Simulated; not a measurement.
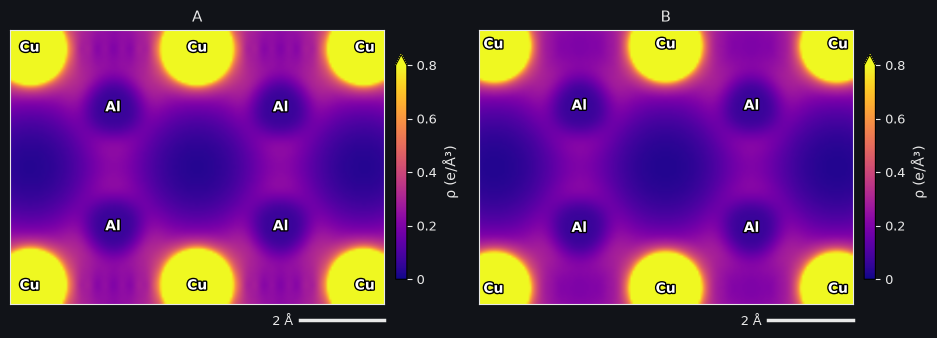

Al$_{2}$Cu. The valence pseudo-density of two cells that differ in size, on the (110) plane of each (indices in the axes of the calculation cell), at one length scale and on one colour scale: B has 16.0 Å³ an atom and A 14.7.

Space group I4/mmm; a cell that goes back to a database of computed crystals (as listed there, or changed since), not necessarily the ambient phase.

Theory: Kohn-Sham DFT of a periodic cell, LDA, built-in PAW.

The density is the valence pseudo-density of a PAW calculation; it isn't the true density close to the nuclei.

The larger cell:

```
Cu Al
1.0
    -2.04378    2.04378    2.86998
     2.04378   -2.04378    2.86998
     2.04378    2.04378   -2.86998
Cu Al
1 2
Cartesian
  0.0000 0.0000 2.8700
  2.0438 0.0000 1.4350
  0.0000 2.0438 1.4350
```

The smaller cell: a = 3.964 Å, b = 3.964 Å, c = 3.964 Å, α = 119.77°, β = 119.77°, γ = 90.41°.

**What does the compression do to the bonding and the properties?**

From the larger cell to the smaller, the shortest Al–Cu contact goes from 2.50 to 2.43 Å, and the density at its midpoint from 0.32 to 0.35 e/Å³; the pressure goes from −5.0 to 3.7 GPa.

Time and hardware: of two timed runs behind this (LDA single point; inputs of 3 atoms), the shorter needed 2.9 s of wall time and the longer 3 s, on 2 threads of Arm Neoverse V1. Launch command: `dft run input.yaml --threads 2 --pin off --max-ram 5632MiB --backend cpu --events-out ev --progress --plain --runs-dir out`. The hosts were shared, so the times are rough. The program was a development build.
